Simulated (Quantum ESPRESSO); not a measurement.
# Relaxation of cell and atoms of SnO (part 2 of 2)

The same run, continued: SnO (P4/nmm, 4 atoms in the cell); Kohn-Sham DFT of a periodic cell, PBEsol, GBRV 1.5 PBEsol, no spin polarisation (Quantum ESPRESSO 7.5); cutoff 1061.24 eV, 5×5×4 k-mesh, fermi-dirac of 0.05 eV. The structure derives from a Materials Project entry.

Geometry of the input (Å; fractional positions):
```
3.8137  0.0000  0.0000
0.0000  3.8137  0.0000
0.0000  0.0000  4.8869
Sn 0.5000  0.0000  0.7646
Sn 0.0000  0.5000  0.2354
O  0.0000  0.0000  0.0000
O  0.5000  0.5000  0.0000
```

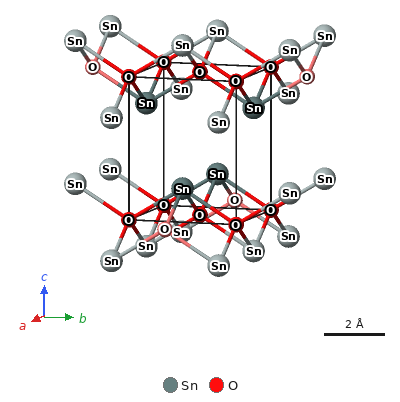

Figure 1. The structure as given in the input (ball-and-stick view of the cell of the calculation, seen slightly off an axis; neighbours outside the cell are drawn fainter). An atom can appear more than once, as a periodic image.

## The program's output, continued
```
     total energy              =    -382.31223276 Ry
     estimated scf accuracy    <          9.5E-10 Ry

     iteration # 12     ecut=    78.00 Ry     beta= 0.50
     Davidson diagonalization with overlap
     ethr =  5.89E-13,  avg # of iterations =  3.0

     End of self-consistent calculation

          k = 0.0000 0.0000 0.0000 (  4033 PWs)   bands (ev):

    -7.4749  -6.7873  -6.7873  -6.7212  -6.7032  -6.6443  -6.6110  -6.4563
    -6.4563  -6.4277  -6.4261  -2.5067   6.6106   7.0826   7.6708   7.6708
    11.1258  11.6835  11.6835  15.6224  19.2437  19.2437  19.3404  21.6153
    22.1562  23.0356  23.0356  23.2955

          k = 0.0000 0.0000 0.2392 (  4013 PWs)   bands (ev):

    -7.3949  -6.7484  -6.7484  -6.7453  -6.7263  -6.6814  -6.5366  -6.5146
    -6.5146  -6.4496  -6.3419  -2.5133   4.3103   7.9293   7.9293  10.1854
    11.0019  11.6897  11.6897  15.8721  17.7090  17.7090  17.7770  20.3803
    22.3600  24.5366  24.9657  24.9657

          k = 0.0000 0.0000-0.4784 (  4022 PWs)   bands (ev):

    -7.2872  -6.8364  -6.7392  -6.6548  -6.6548  -6.6545  -6.6277  -6.6277
    -6.5257  -6.4767  -6.2171  -2.5199   3.3381   8.2204   8.2204  10.8851
    11.6806  11.6806  12.8728  14.8616  16.6748  16.6748  17.3911  18.3990
    23.2502  26.3190  26.3190  26.6587

          k = 0.0000 0.2134 0.0000 (  4023 PWs)   bands (ev):

    -7.4293  -6.9273  -6.8042  -6.7603  -6.7004  -6.6622  -6.6409  -6.4836
    -6.4760  -6.4626  -5.8333  -2.8075   6.6388   6.8959   8.0156   8.1609
    10.5684  11.2177  11.2412  15.1264  18.1075  19.5800  20.2425  22.1504
    22.6587  23.0043  23.3248  25.0614

          k = 0.0000 0.2134 0.2392 (  4015 PWs)   bands (ev):

    -7.3826  -7.0511  -6.7804  -6.7131  -6.6656  -6.6542  -6.6245  -6.5431
    -6.4948  -6.4246  -5.7428  -2.7891   4.6809   7.5779   8.2391   9.7311
    10.4391  11.2569  11.6206  14.8043  17.8788  18.1920  18.8495  21.4380
    23.4833  24.1362  24.6252  25.2813

          k = 0.0000 0.2134-0.4784 (  4000 PWs)   bands (ev):

    -7.3281  -7.1111  -6.7616  -6.7597  -6.7148  -6.6077  -6.5758  -6.5187
    -6.5150  -6.4385  -5.6340  -2.7713   3.7586   8.0022   8.4881   9.5521
    10.7548  11.2613  13.0153  14.3537  16.8081  17.2417  18.4544  20.8469
    24.4960  24.5051  24.9711  27.2184

          k = 0.0000 0.4268 0.0000 (  3997 PWs)   bands (ev):

    -7.3296  -7.1807  -6.7751  -6.7036  -6.6934  -6.6881  -6.5592  -6.5252
    -6.5221  -6.4914  -4.8388  -3.6849   6.5978   7.0712   8.8756   8.9433
     9.6440  10.1632  11.0520  12.6696  19.5812  20.5682  20.6424  22.0239
    22.3393  23.3034  24.3270  24.3775

          k = 0.0000 0.4268 0.2392 (  3989 PWs)   bands (ev):

    -7.3657  -7.2852  -6.7865  -6.7332  -6.6892  -6.6507  -6.5415  -6.4945
    -6.4907  -6.4346  -4.7269  -3.6089   5.7120   7.0208   8.6022   9.0842
     9.3197  10.2225  12.2016  13.2382  19.4052  19.5998  20.2310  21.5680
    21.7740  23.0376  25.5300  26.5230

          k = 0.0000 0.4268-0.4784 (  3982 PWs)   bands (ev):

    -7.3993  -7.3614  -6.8190  -6.7967  -6.6432  -6.5901  -6.5265  -6.5044
    -6.4295  -6.4059  -4.6073  -3.5321   5.0117   7.0529   8.1539   9.2359
     9.2563  10.2801  13.2475  13.5224  18.8433  18.8795  19.9008  21.4162
    22.4884  23.3825  25.8246  26.2038

          k = 0.2134 0.2134 0.0000 (  3999 PWs)   bands (ev):

    -7.4075  -7.0915  -6.8094  -6.7213  -6.6781  -6.6266  -6.6246  -6.4892
    -6.4796  -6.4421  -5.5074  -3.0042   5.9820   6.9497   8.2582   8.9778
     9.9641  10.3887  11.9902  15.0493  16.7054  19.8703  20.3402  21.6620
    22.7143  23.7785  24.1788  25.2917

          k = 0.2134 0.2134 0.2392 (  4012 PWs)   bands (ev):

    -7.3797  -7.1588  -6.7873  -6.7722  -6.6465  -6.6197  -6.5558  -6.4997
    -6.4987  -6.4952  -5.3597  -2.9596   4.9636   6.8144   8.7183   9.1129
    10.0363  11.4712  12.0132  14.1480  16.9882  18.6018  19.5981  21.6451
    23.9339  24.0478  25.1630  25.9351

          k = 0.2134 0.2134-0.4784 (  3994 PWs)   bands (ev):

    -7.3490  -7.2155  -6.7887  -6.7687  -6.6432  -6.5806  -6.5763  -6.5178
    -6.5086  -6.5041  -5.2074  -2.9156   4.1436   7.1216   8.7626   9.4524
     9.5118  12.0378  13.0263  13.2781  17.1487  17.5398  19.3493  21.6964
    23.0152  24.8090  25.4420  27.2705

          k = 0.2134 0.4268 0.0000 (  3991 PWs)   bands (ev):

    -7.3692  -7.2793  -6.7511  -6.6830  -6.6370  -6.6269  -6.6210  -6.5151
    -6.4712  -6.4539  -4.6582  -3.6707   5.7007   6.3582   8.8606   9.6575
    10.1080  10.1946  11.8544  12.9637  17.1099  18.8271  20.8680  21.2295
    23.2807  23.6027  25.2451  25.9917

          k = 0.2134 0.4268 0.2392 (  3996 PWs)   bands (ev):

    -7.3820  -7.3244  -6.7601  -6.7447  -6.6307  -6.6103  -6.5624  -6.5183
    -6.4816  -6.4636  -4.4981  -3.5616   5.5683   6.3975   7.6675   8.6708
    10.5120  11.4527  12.2511  12.9909  17.1698  18.3672  20.6202  20.8107
    24.0328  25.1248  25.5450  25.9376

          k = 0.2134 0.4268-0.4784 (  3986 PWs)   bands (ev):

    -7.3945  -7.3664  -6.8035  -6.7637  -6.6238  -6.5771  -6.5255  -6.5032
    -6.4976  -6.4854  -4.3367  -3.4529   5.2091   6.7898   6.9859   8.1338
    10.6324  11.6217  12.6829  12.9072  17.7676  19.2048  19.3013  20.5644
    23.9269  24.4527  26.8514  27.7396

          k = 0.4268 0.4268 0.0000 (  4006 PWs)   bands (ev):

    -7.4320  -7.4080  -6.6992  -6.6888  -6.6324  -6.5815  -6.5311  -6.4853
    -6.4305  -6.4290  -4.1975  -3.7837   4.8559   5.1779   9.1463   9.4648
    11.4933  11.6500  12.3946  13.5009  14.4297  15.9669  20.5579  20.5730
    24.9276  25.0061  25.7605  26.2942

          k = 0.4268 0.4268 0.2392 (  3990 PWs)   bands (ev):

    -7.4183  -7.4020  -6.7077  -6.6623  -6.6448  -6.5837  -6.5547  -6.5168
    -6.4945  -6.4846  -3.9939  -3.6107   5.0154   5.3602   7.8860   8.5665
    11.8708  12.1527  12.3690  12.3927  15.7799  16.2136  21.2334  21.4723
    24.1578  24.5738  26.4388  26.5373

          k = 0.4268 0.4268-0.4784 (  3982 PWs)   bands (ev):

    -7.4019  -7.3942  -6.7517  -6.6882  -6.6337  -6.5881  -6.5776  -6.5659
    -6.5025  -6.4967  -3.7972  -3.4426   5.1703   5.6149   7.0651   7.9247
    11.4267  11.9118  11.9471  12.3918  17.3669  17.7372  20.5277  21.9753
    22.5036  23.8627  29.2360  29.3171

     the Fermi energy is    15.1961 ev

!    total energy              =    -382.31223276 Ry
     estimated scf accuracy    <          6.7E-12 Ry
     smearing contrib. (-TS)   =      -0.00020819 Ry
     internal energy E=F+TS    =    -382.31202458 Ry

     The total energy is F=E-TS. E is the sum of the following terms:
     one-electron contribution =     -83.33812022 Ry
     hartree contribution      =      77.67930990 Ry
     xc contribution           =    -100.19288049 Ry
     ewald contribution        =    -276.46033377 Ry

     convergence has been achieved in  12 iterations

     Forces acting on atoms (cartesian axes, Ry/au):

     atom    1 type  1   force =     0.00000000    0.00000000    0.00005193
     atom    2 type  1   force =     0.00000000    0.00000000   -0.00005193
     atom    3 type  2   force =     0.00000000    0.00000000    0.00000000
     atom    4 type  2   force =     0.00000000    0.00000000   -0.00000000

     Total force =     0.000073     Total SCF correction =     0.000003

     Computing stress (Cartesian axis) and pressure

          total   stress  (Ry/bohr**3)                   (kbar)     P=      294.89
   0.00200388   0.00000000   0.00000000          294.78        0.00        0.00
   0.00000000   0.00200388   0.00000000            0.00      294.78        0.00
   0.00000000   0.00000000   0.00200613            0.00        0.00      295.11

=------------------------------------------------------------------------------=
   JOB DONE.
=------------------------------------------------------------------------------=
```

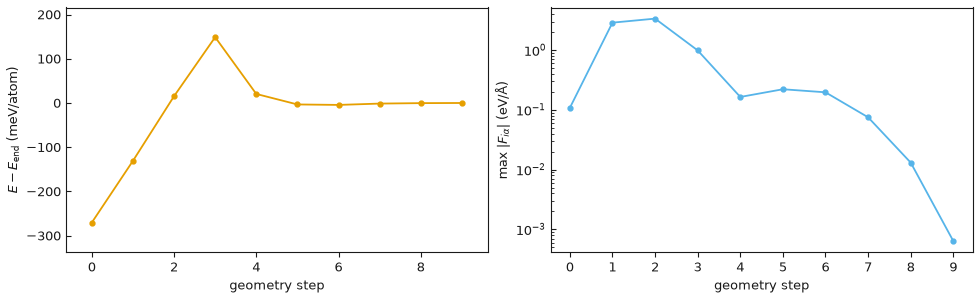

Figure 2. Progress of the relaxation, step by step (steps are counted from 0).

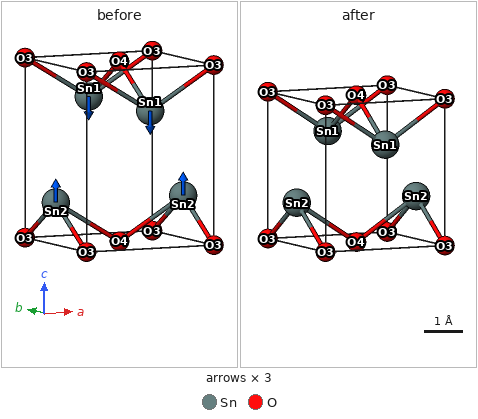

Figure 3. Before (left) and after (right) the relaxation, at one scale (ball-and-stick view of the cell of the calculation, seen at an oblique angle). The blue arrows give the displacements (without the part carried along by the change of the cell), magnified 3 times. The energy rises by 270 meV per atom in 9 geometry steps. The largest force component goes from 0.11 to 0.00063 eV/Å. The largest moves relative to the cell, 0.22 Å, are those of Sn1 and Sn2. O stays in place. The volume changes by −28.3 %, with a = b 3.814 → 3.575 Å (−6.3 %), c 4.887 → 3.986 Å (−18.4 %). Among the contacts that change: Sn1–O3 2.227 → 2.129 Å. Among the angles that change: O3–Sn1–O3 117.8° → 114.1°, Sn1–O4–Sn1 117.8° → 114.1°. The space group stays P4/nmm (No. 129). (Atoms are counted from 1 in the order of the input.)

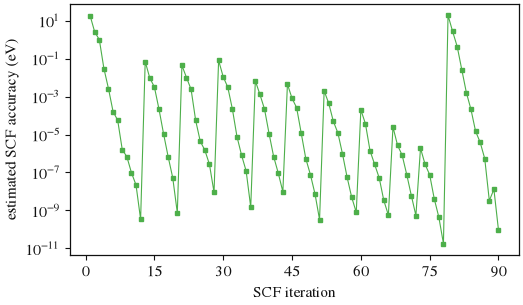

Figure 4. Convergence of the self-consistent field: estimated SCF accuracy against the iteration. The field takes 90 iterations in all.

## Summary

| quantity | value |
| --- | --- |
| outcome | converged |
| space group (tolerance 0.01 Å) | P4/nmm (129) |
| electrons treated | 40 |
| free energy | −5201.6229 eV |
| Fermi energy | 15.196 eV |
| gap on the k-point mesh | none (metallic) |
| pressure | 29.49 GPa |
| final volume | 50.93 Å³ |
| largest force (length of the vector) at the end | 0.001 eV/Å |
| final cell | a = 3.575 Å, b = 3.575 Å, c = 3.986 Å, α = 90.00°, β = 90.00°, γ = 90.00° |
| wall time | 5.1 min (CPU time 10 min) |
| peak memory | 0.64 GiB |

## Notes

Further notes kept with the run: SCF correction compared to forces is large. Points of doubt noted for this run: coarse mesh. The cell is under a pressure of 29 GPa at this level, so it is not at its volume of zero pressure.

Hardware: 2 MPI ranks of Arm Neoverse V2. The host was shared with other jobs.
